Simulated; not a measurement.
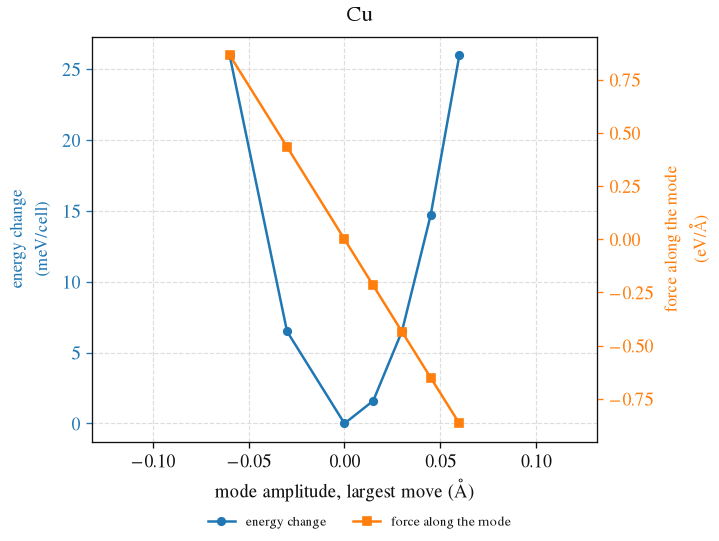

The figure shows the energy change and force along the mode against mode amplitude for Cu, space group I4/mmm (No. 139).

The given structure:
```xyz
2
Lattice="1.4428 -1.4428 -1.3761 1.4428 1.4428 -1.3761 2.8856 0.0000 2.7522" Properties=species:S:1:pos:R:3 pbc="T T T"
Cu    0.0000    0.0000    0.0000
Cu    2.8856    0.0000    0.0000
```

Displacement pattern for amplitude 1 (x, y, z for each atom, in the order of the cell):
```
atom     x      y     z
 Cu1  0.00   1.00  0.00
 Cu2  0.00  -1.00  0.00
```

How it was computed, with an electronic-structure code: a normal mode of the cell frozen into a crystal at growing amplitude, by plane-wave density functional theory with PAW datasets, free energies less that of the undisturbed cell; scalar-relativistic. Level: r2SCAN, no spin polarisation.

```json
{"setting": "wave cutoff", "value": "500 eV"}
{"setting": "k mesh", "value": "20×20×12"}
{"setting": "occupations", "value": "Gaussian"}
{"setting": "smearing width", "value": "0.15 eV"}
{"setting": "k shift", "value": "(0, 0, 0) (mesh steps)"}
{"setting": "start", "value": "as given"}
```

The points at mode amplitude −0.09, −0.03, 0.06 and 0.12 follow from computed ones by symmetry.

The points at mode amplitude −0.120 Å, −0.090 Å, 0.075 Å, 0.090 Å, 0.105 Å and 0.120 Å are left out of the plot. What values does the calculation give there?

```tsv
mode amplitude, largest move (Å)	energy change (meV/cell)	force along the mode (eV/Å)
-0.120	103.7	1.72
-0.090	58.5	1.29
0.075	40.6	-1.08
0.090	58.5	-1.29
0.105	79.5	-1.51
0.120	103.7	-1.72
```

Keep in mind: reference crystal is not relaxed.

Timing: 9 of the runs behind this (r2SCAN single point; inputs of 2 atoms) took 63 s to 1.7 min of wall time each (median 71 s), on 2 threads of Intel Xeon at 2.5 GHz (Skylake/Cascade Lake). Launch command: `dft run input.yaml --threads 2 --pin off --max-ram 5120MiB --backend cpu --events-out ev --progress --plain --runs-dir out`. The hosts were shared, and the program was a development build.
